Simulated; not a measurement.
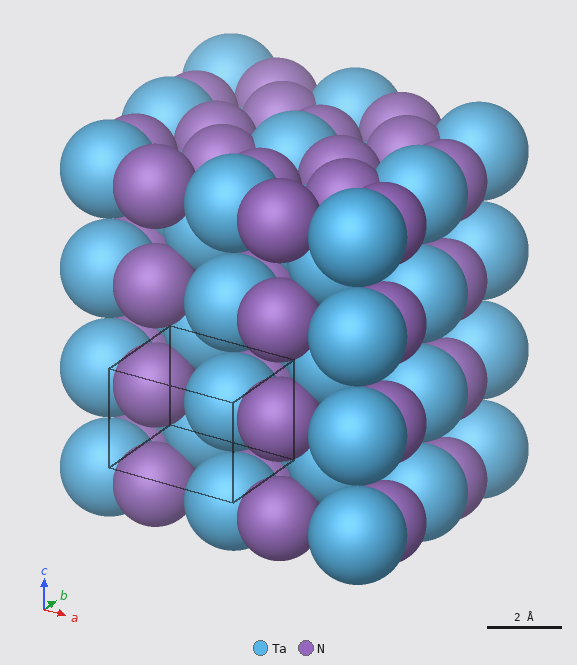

The image is a space-filling drawing of a crystal, viewed slightly off an axis. The picture spans 2×2×3 cells, one conventional unit cell being drawn with solid lines.

TaN, space group P3 (No. 143), a = 5.12 Å, b = 5.12 Å, c = 2.78 Å, α = 90.00°, β = 90.00°, γ = 120.00°.

Run with DFT PBEsol, scalar-relativistic, plane waves, PAW and these settings: plane waves up to 420 eV, k-point mesh 9×9×12, Gaussian smearing of 0.1 eV, no spin polarisation.

What is the band gap, if any?

A metal: bands cross the Fermi level.

How far is the cell from zero pressure?

The computed pressure is 33.2 GPa (compressed: it would expand). The stress isn't hydrostatic: its largest component is 43.4 GPa in size.

It goes back to a structure as deposited in the Crystallography Open Database. The cell was then strained or its atoms displaced on purpose. An electronic-structure calculation with the program was run on it.

At this level of theory the cell isn't at rest (compressed, at 33 GPa and force components up to 6.0 eV/Å), so its distances can differ from those at equilibrium, the more so the softer the solid.

Run time: the PBEsol single point behind this (6 atoms in its input) took 28 s (wall time) on one thread (processor not recorded). The program was a development build.
